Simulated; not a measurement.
MoPbO4, space group I4_1/a:1 (No. 88), a = 5.333 Å, b = 5.333 Å, c = 11.603 Å, α = 90.00°, β = 90.00°, γ = 90.00°

| site | Wyckoff | x | y | z |
| --- | --- | --- | --- | --- |
| Mo | 4b | 0.5000 | 0.0000 | 0.2500 |
| Pb | 4a | 0.0000 | 0.5000 | 0.2500 |
| O | 16f | 0.7325 | 0.8484 | 0.1652 |

Source: the end point of a relaxation at fixed volume with DFT PBE+D3(BJ), scalar-relativistic, plane waves, PAW.

### Describe the coordination of Pb.

PbO8: a slightly distorted triangular dodecahedron (coordination number 8, S = 0.78; next best square antiprism, S = 3.4). Bonds: 4 × Pb–O 2.52 Å and 4 × Pb–O 2.54 Å. The next neighbour, not counted, lies at 3.77 Å.

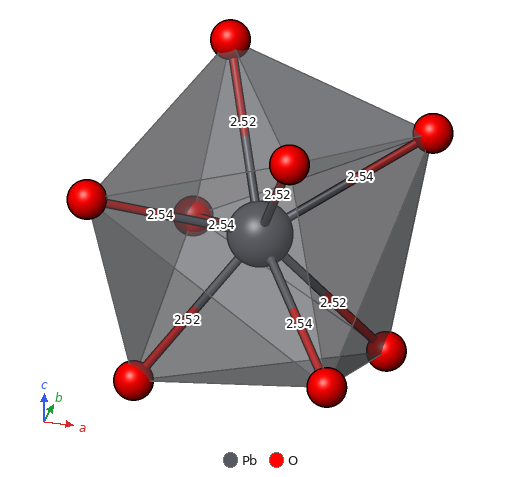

The polyhedron about Pb. The shape measure S (0 to 100) is the computed least-squares distance from an ideal polyhedron; S = 0 means ideal.

The PBE+D3(BJ) fixed-volume relaxation behind this (12 atoms in its input) needed 35 s (wall time) on 2 threads of Intel Xeon Platinum 8488C (Sapphire Rapids). The host was shared, and the program was a development build.
